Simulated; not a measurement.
**Run report: MoSe2, single-point calculation**

System: MoSe2 (6 atoms in the cell).
Method: DFT, PBE, dispersion d3bj, plane waves, PAW, PAW set soft_1, no spin polarisation.

The structure derives from a Materials Project entry. Some settings of this run were made unusual or wrong on purpose. Figures and captions count atoms from 1; the log counts them from 0 in places.

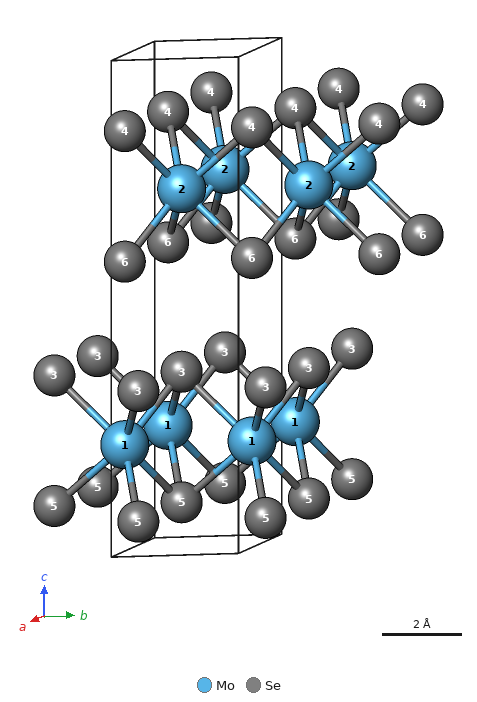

*The structure (ball-and-stick view of the cell of the calculation, repeated 2 × 2 × 1, seen slightly off an axis; bonded neighbours outside the cell are drawn too; atoms are numbered from 1 in the order of the input).*

Near neighbours in the crystal (not all of them lie inside the picture): Mo has 6 Se at 2.53 Å; Se has 3 Mo at 2.53 Å.

Outcome:

| quantity | value |
| --- | --- |
| outcome | converged |
| space group (tolerance 0.01 Å) | P6₃/mmc (194) |
| electrons treated | 92 |
| free energy | −31795.2843 eV |
| Fermi energy | 12.923 eV |
| gap on the k-point mesh | 0.85 eV |
| pressure | −0.01 GPa |
| largest force (length of the vector) | 0.001 eV/Å |
| hardware | 2 threads of Intel Xeon (Granite Rapids), 32 GiB of memory available, shared host |
| wall time | 4.6 s (CPU time 9 s) |
| peak memory | 0.51 GiB |

Remarks:

The input was spoiled on purpose: an extremely tight threshold (`scf.convergence.dr2_threshold`). The threshold was met all the same, at the cost of more iterations.

The input:
```yaml
crystal:
  lattice:
    - [3.2769036354, 0.0, 0.0]
    - [-1.6384518177, 2.837881794, 0.0]
    - [0.0, 0.0, 12.7355401761]
  atoms:
    - { symbol: Mo, position: [0.6666666667, 0.3333333333, 0.2499601482] }
    - { symbol: Mo, position: [0.3333333333, 0.6666666667, 0.7500398518] }
    - { symbol: Se, position: [0.3333333333, 0.6666666667, 0.3814004085] }
    - { symbol: Se, position: [0.6666666667, 0.3333333333, 0.8814798607] }
    - { symbol: Se, position: [0.3333333333, 0.6666666667, 0.1185201393] }
    - { symbol: Se, position: [0.6666666667, 0.3333333333, 0.6185995915] }
basis:
  ecutwfc: 420
kpoints:
  mp_grid: { grid: [9, 9, 2] }
hamiltonian:
  xc: pbe
  pseudopotentials: { kind: paw, paw: { folder: soft_1 } }
  dispersion: d3bj
scf:
  occupations: { method: gaussian, width: 0.02 }
  convergence: { dr2_threshold: 1.0e-20 }
  max_iter: 100
output:
  forces: true
  eigenvalues: true
  stress: true
```

Launched with:
```bash
dft run input.yaml --threads 2 --pin off --max-ram 6144MiB --backend cpu --events-out ev --progress --plain --runs-dir out
```

Log:
```
Engine: dft, x86_64-unknown-linux-gnu
Pseudopotentials: kind: paw
Pseudopotential: Mo, paw, valence charge 14, recommended cutoff 420 eV (normal), [file]
Pseudopotential: Se, paw, valence charge 16, recommended cutoff 420 eV (normal), [file]
Functional definition: PBE
  parameter kappa = 0.804
  parameter beta = 0.06672455060314922
  exchange = pbe_x(kappa = kappa, mu = beta*pi^2/3)
  correlation = pbe_c(beta = beta)
Crystal: 6 atoms, lattice volume = 118.434 Å³
Basis set: ecut = 420 eV, 2347 PW (Γ), exchange–correlation on 48×48×180 points (8 copies of the dense FFT grid, shifted against one another)
Bands: 56, of which v1, the nominal top of the filled ones, is band 46 counted from 1 (45 counted from 0)
Symmetry: 12 space group operations
Space group: P-3m1 (ITA 164), of the structure as read, at distance tolerance 4.9e-5 Å
k-points: 24 of 162
Non-local potential: Mo, projectors of the file, l = 0: 3, l = 1: 2, l = 2: 2, l = 3: 1
Non-local potential: Se, projectors of the file, l = 0: 2, l = 1: 2, l = 2: 3, l = 3: 1
PAW form: soft (Blöchl's): semilocal exchange-correlation on the pseudo side does not see the compensation charge
PAW one-centre angular grid: Mo, 590 points (default); XC on 64 Gauss nodes
PAW one-centre angular grid: Se, 590 points (default); XC on 64 Gauss nodes
Initial density: superposition of atomic densities (chi_scale 0.1, normalization cell, long waves kept (reshape's long-wave potential 0.08 eV rms))
Initial wavefunctions: pseudopotential atomic-orbital guess
Functional: x = pbe(κ = 0.804, μ = 0.2195149727645171), c = pbe(β = 0.06672455060314922)
SCF iter   1: F=—  HF=-31796.688622 eV  |F-HF|=—  |Δ(HF+E_count)|=         —  Δρ=4.23e-2  dr2=5.70e0  ethr=3.10e-3  ⟨swp⟩=6.5  Hψ=4819  notcnv=0
preconditioner: auto → Resta (q_TF=auto, 2.616 Å⁻¹)  ε∞=6.5  [insulator: Δε(μ)=0.722 eV  Ē_g=8.733 eV  σ=0.020 eV  W_gap=1.00  n_scr=40 (ndim 8)  ℏωp=20.5 eV  f_vac=0.012  D(μ)=0.00/eV (n_scr^D=0)  ε∞_Penn≈6.5]
SCF iter   2: F=—  HF=-31795.699071 eV  |F-HF|=—  |Δ(HF+E_count)|=   9.90e-1  Δρ=2.69e-2  dr2=1.47e0  ethr=3.10e-3  ⟨swp⟩=2.0  Hψ=1862  notcnv=0  defer=47
SCF iter   3: F=—  HF=-31795.374892 eV  |F-HF|=—  |Δ(HF+E_count)|=   3.24e-1  Δρ=1.44e-2  dr2=7.49e-1  ethr=1.60e-3  ⟨swp⟩=2.4  Hψ=2083  notcnv=0
automatic band count: iteration 3 solves 54 bands in place of 56: the levels show a gap, and the empty bands left out lie too high to hold charge; the band table lists the bands solved (type scf.n_extra_bands for more)
SCF iter   4: F=—  HF=-31795.282187 eV  |F-HF|=—  |Δ(HF+E_count)|=   9.27e-2  Δρ=3.69e-3  dr2=1.90e-2  ethr=8.14e-4  ⟨swp⟩=2.1  Hψ=1680  notcnv=0  defer=22
SCF iter   5: F=—  HF=-31795.283756 eV  |F-HF|=—  |Δ(HF+E_count)|=   1.57e-3  Δρ=8.74e-4  dr2=2.66e-3  ethr=2.07e-5  ⟨swp⟩=2.1  Hψ=2322  notcnv=0  defer=53
SCF iter   6: F=—  HF=-31795.284304 eV  |F-HF|=—  |Δ(HF+E_count)|=   5.48e-4  Δρ=3.80e-4  dr2=2.06e-4  ethr=2.89e-6  ⟨swp⟩=2.0  Hψ=2378  notcnv=0  defer=53
SCF iter   7: F=—  HF=-31795.284313 eV  |F-HF|=—  |Δ(HF+E_count)|=   8.37e-6  Δρ=1.51e-4  dr2=5.87e-5  ethr=2.24e-7  ⟨swp⟩=2.0  Hψ=2299  notcnv=0  defer=53
SCF iter   8: F=—  HF=-31795.284321 eV  |F-HF|=—  |Δ(HF+E_count)|=   8.00e-6  Δρ=5.54e-5  dr2=3.10e-6  ethr=6.38e-8  ⟨swp⟩=2.0  Hψ=1623  notcnv=0  defer=53
SCF iter   9: F=—  HF=-31795.284328 eV  |F-HF|=—  |Δ(HF+E_count)|=   7.40e-6  Δρ=2.00e-5  dr2=3.56e-6  ethr=3.37e-9  ⟨swp⟩=2.1  Hψ=1678  notcnv=0  defer=53
SCF iter  10: F=—  HF=-31795.284328 eV  |F-HF|=—  |Δ(HF+E_count)|=   4.89e-8  Δρ=9.31e-6  dr2=2.26e-7  ethr=3.37e-9  ⟨swp⟩=2.0  Hψ=1537  notcnv=0  defer=53
SCF iter  11: F=—  HF=-31795.284328 eV  |F-HF|=—  |Δ(HF+E_count)|=   4.23e-8  Δρ=3.24e-6  dr2=8.17e-9  ethr=2.45e-10  ⟨swp⟩=2.0  Hψ=1852  notcnv=0  defer=53
SCF iter  12: F=—  HF=-31795.284328 eV  |F-HF|=—  |Δ(HF+E_count)|=   7.14e-9  Δρ=6.48e-7  dr2=4.42e-10  ethr=8.88e-12  ⟨swp⟩=2.0  Hψ=2292  notcnv=0  defer=53
SCF iter  13: F=—  HF=-31795.284328 eV  |F-HF|=—  |Δ(HF+E_count)|=  1.09e-10  Δρ=2.54e-7  dr2=9.37e-11  ethr=4.80e-13 (applied; sched 1.00e-12)  ⟨swp⟩=2.0  Hψ=2299  notcnv=0  defer=53
SCF iter  14: F=—  HF=-31795.284328 eV  |F-HF|=—  |Δ(HF+E_count)|=  3.64e-11  Δρ=1.12e-7  dr2=2.07e-11  ethr=1.02e-13 (applied; sched 1.00e-12)  ⟨swp⟩=2.0  Hψ=2299  notcnv=0  defer=53
SCF iter  15: F=—  HF=-31795.284328 eV  |F-HF|=—  |Δ(HF+E_count)|=  1.09e-11  Δρ=5.23e-8  dr2=7.14e-12  ethr=2.25e-14 (applied; sched 1.00e-12)  ⟨swp⟩=2.0  Hψ=1767  notcnv=0  defer=53
SCF iter  16: F=—  HF=-31795.284328 eV  |F-HF|=—  |Δ(HF+E_count)|=  3.64e-12  Δρ=9.99e-9  dr2=1.27e-13  ethr=7.76e-15 (applied; sched 1.00e-12)  ⟨swp⟩=2.0  Hψ=1463  notcnv=0  defer=53
SCF iter  17: F=—  HF=-31795.284328 eV  |F-HF|=—  |Δ(HF+E_count)|=  3.64e-12  Δρ=3.03e-9  dr2=1.13e-14  ethr=1.38e-16 (applied; sched 1.00e-12)  ⟨swp⟩=2.0  Hψ=2217  notcnv=0  defer=53
SCF iter  18: F=—  HF=-31795.284328 eV  |F-HF|=—  |Δ(HF+E_count)|=  3.64e-12  Δρ=9.65e-10  dr2=2.38e-15  ethr=1.23e-17 (applied; sched 1.00e-12)  ⟨swp⟩=2.0  Hψ=2298  notcnv=0  defer=53
SCF iter  19: F=—  HF=-31795.284328 eV  |F-HF|=—  |Δ(HF+E_count)|=    0.00e0  Δρ=2.97e-10  dr2=2.28e-16  ethr=2.58e-18 (applied; sched 1.00e-12)  ⟨swp⟩=2.0  Hψ=2299  notcnv=0  defer=53
SCF iter  20: F=—  HF=-31795.284328 eV  |F-HF|=—  |Δ(HF+E_count)|=  7.28e-12  Δρ=1.21e-10  dr2=9.25e-17  ethr=9.19e-19 (applied; sched 1.00e-12)  ⟨swp⟩=2.7  Hψ=2196  notcnv=0  defer=53
SCF iter  21: F=—  HF=-31795.284328 eV  |F-HF|=—  |Δ(HF+E_count)|=  3.64e-12  Δρ=5.89e-11  dr2=1.65e-17  ethr=9.19e-19 (applied; sched 1.00e-12)  ⟨swp⟩=1.1  Hψ=1248  notcnv=0  defer=53
SCF iter  22: F=—  HF=-31795.284328 eV  |F-HF|=—  |Δ(HF+E_count)|=  3.64e-12  Δρ=2.33e-11  dr2=1.42e-18  ethr=9.19e-19 (applied; sched 1.00e-12)  ⟨swp⟩=1.0  Hψ=1243  notcnv=0  defer=53
SCF iter  23: F=—  HF=-31795.284328 eV  |F-HF|=—  |Δ(HF+E_count)|=    0.00e0  Δρ=6.51e-12  dr2=3.82e-20  ethr=9.19e-19 (applied; sched 1.00e-12)  ⟨swp⟩=1.0  Hψ=1243  notcnv=0  defer=53
SCF iter  24: F=—  HF=-31795.284328 eV  |F-HF|=—  |Δ(HF+E_count)|=    0.00e0  Δρ=2.21e-12  dr2=2.00e-20  ethr=1.00e-12  ⟨swp⟩=5.1  Hψ=2038  notcnv=0
SCF iter  25: F=—  HF=-31795.284328 eV  |F-HF|=—  |Δ(HF+E_count)|=  7.28e-12  Δρ=1.70e-12  dr2=2.30e-21  ethr=1.00e-12  ⟨swp⟩=1.0  Hψ=2635  notcnv=0
SCF iter  26: F=-31795.284328 eV  HF=-31795.284328 eV  |F-HF|=7.28e-12  |Δ(HF+E_count)|=  1.46e-11  Δρ=1.01e-12  dr2=1.13e-21  ethr=1.00e-12  ⟨swp⟩=1.0  Hψ=1392  notcnv=0
SCF 1 converged in 26 iterations: F = -31795.284328 eV  dr2 = 1.13e-21
  greatest PAW one-centre occupation: 1.000 electrons in one spin orbital (limit 2), on the Se atom at site 4 (counted from 0), in its partial waves of l = 2
```

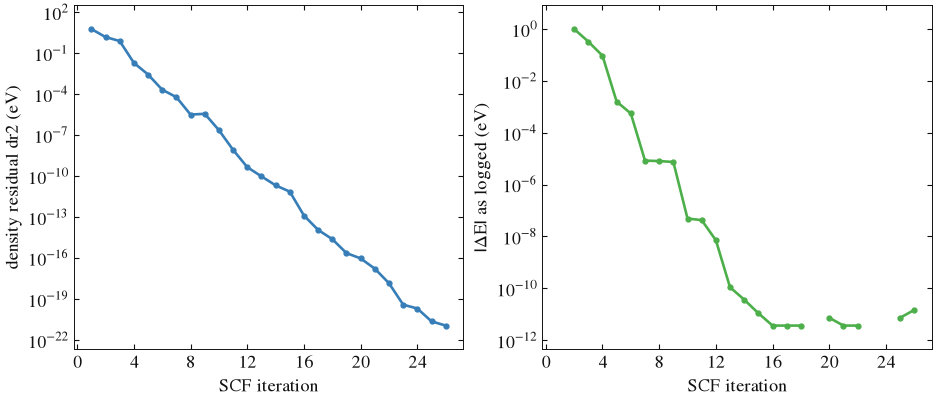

*Convergence of the self-consistent field: density residual dr2 and size of the energy change against the SCF iteration.*

The residual falls almost steadily, with no more than small rises.

```
SCF converged after 26 iterations
Free energy (F): -31795.284328 eV
Harris-Foulkes:  -31795.284328 eV  (|F-HF|=7.28e-12)
Internal energy: -31795.284328 eV  (E = F + TS)
E sigma→0 (E₀):  -31795.284328 eV
Fermi energy:    12.922758 eV
--- Per-component energies (eV) ---
  E_band       = -1625.249748
  E_kinetic    = 1290.688238
  E_local      = -12334.873175  (includes V_loc(G=0)·N_el)
  E_nonlocal   = -1119.743764
  E_hartree    = 6207.138963
  E_xc         = -695.309572
  E_vxc        = -804.366300  (∫ρ·V_xc dr)
  E_paw        = -14943.735083  (= ΣΔE_a)
  E_vpaw       = -1071.231212  (= ΣTr[D̂ρ^β])
  E_aug_tail   = -0.001460  (compensation charges beyond the density's cutoff)
  E_ewald      = -10196.573298
  E_disp       = -2.875177  (pairwise vdW)
  E_smearing   = -0.000000  (= −TS)
  E_closure    = 0.000000  (closes the sum)
  Σ components = -31795.284328   (vs F -31795.284328, Δ=0.00e0)
--- Forces (eV/Å), atoms counted from 1 ---
  atom   1  Mo     0.00000000    -0.00000000     0.00030559
  atom   2  Mo     0.00000000     0.00000000    -0.00030559
  atom   3  Se     0.00000000     0.00000000     0.00149867
  atom   4  Se    -0.00000000    -0.00000000     0.00056525
  atom   5  Se    -0.00000000     0.00000000    -0.00056525
  atom   6  Se     0.00000000    -0.00000000    -0.00149867
  max |Σ_I F_I| component: 3.47e-18 eV/Å
--- Stress (GPa, compression-positive) ---
       -0.002758       0.000000       0.000000
        0.000000      -0.002758       0.000000
       -0.000000       0.000000      -0.013661
  P = ⅓ Tr σ = -0.0064 GPa (-0.064 kbar)
--- Band table (eV; the first three rows and the last of 24) ---
  k-point 0: bands = ["-48.7003", "-48.7003", "-35.3203", "-35.3203", "-35.3203", "-35.3203", "-35.3200", "-35.3200", "-35.3199", "-35.3199", "-35.2851", "-35.2851", "-35.2846", "-35.2846", "-35.2841", "-35.2841", "-35.2837", "-35.2837", "-35.2714", "-35.2710", "-35.2694", "-35.2690", "-22.8645", "-22.8645", "-22.6625", "-22.6625", "-22.6625", "-22.6625", "-2.4403", "-2.0702", "-1.5324", "-0.9875", "5.8990", "7.2077", "8.9387", "9.9784", "9.9784", "9.9991", "9.9991", "10.9582", "10.9582", "11.0196", "11.0196", "11.3085", "11.8099", "12.4966", "14.9643", "14.9643", "15.0524", "15.0524", "15.1058", "15.1058", "15.3587", "15.3587"]
  k-point 1: bands = ["-48.7003", "-48.7003", "-35.3203", "-35.3203", "-35.3203", "-35.3203", "-35.3199", "-35.3199", "-35.3199", "-35.3199", "-35.2849", "-35.2849", "-35.2849", "-35.2849", "-35.2839", "-35.2839", "-35.2838", "-35.2838", "-35.2713", "-35.2712", "-35.2692", "-35.2692", "-22.8645", "-22.8645", "-22.6625", "-22.6625", "-22.6625", "-22.6625", "-2.3009", "-2.3000", "-1.2179", "-1.2170", "6.4081", "6.4097", "9.9885", "9.9885", "9.9885", "9.9885", "10.0765", "10.0780", "10.9889", "10.9889", "10.9890", "10.9890", "12.3321", "12.3338", "14.9813", "14.9813", "14.9816", "14.9816", "15.2584", "15.2584", "15.2588", "15.2588"]
  k-point 2: bands = ["-48.6974", "-48.6974", "-35.3202", "-35.3202", "-35.3200", "-35.3199", "-35.3198", "-35.3197", "-35.3194", "-35.3194", "-35.2852", "-35.2851", "-35.2847", "-35.2847", "-35.2844", "-35.2842", "-35.2840", "-35.2837", "-35.2711", "-35.2708", "-35.2691", "-35.2688", "-22.8574", "-22.8573", "-22.6954", "-22.6954", "-22.6700", "-22.6700", "-2.2656", "-1.9005", "-1.4243", "-0.9028", "6.1106", "7.4140", "8.7546", "9.5303", "9.5798", "10.1427", "10.1781", "10.3207", "10.6779", "10.7529", "10.9770", "11.3494", "11.9259", "12.1834", "14.5754", "14.6223", "14.7299", "14.8117", "14.8287", "15.1341", "15.1629", "15.3390"]
  k-point 23: bands = ["-48.6723", "-48.6723", "-35.3181", "-35.3181", "-35.3174", "-35.3173", "-35.3172", "-35.3171", "-35.3170", "-35.3170", "-35.2866", "-35.2866", "-35.2858", "-35.2858", "-35.2851", "-35.2850", "-35.2845", "-35.2845", "-35.2689", "-35.2689", "-35.2666", "-35.2666", "-22.8707", "-22.8707", "-22.8368", "-22.8368", "-22.7956", "-22.7956", "-0.1301", "-0.1301", "-0.0703", "-0.0703", "6.9287", "6.9293", "7.4005", "7.4005", "8.0369", "8.0376", "8.2999", "8.2999", "9.3514", "9.3514", "9.8674", "9.8674", "12.0646", "12.0649", "13.6732", "13.6732", "14.5518", "14.5531", "15.2082", "15.2082", "16.4208", "16.4208"]
```
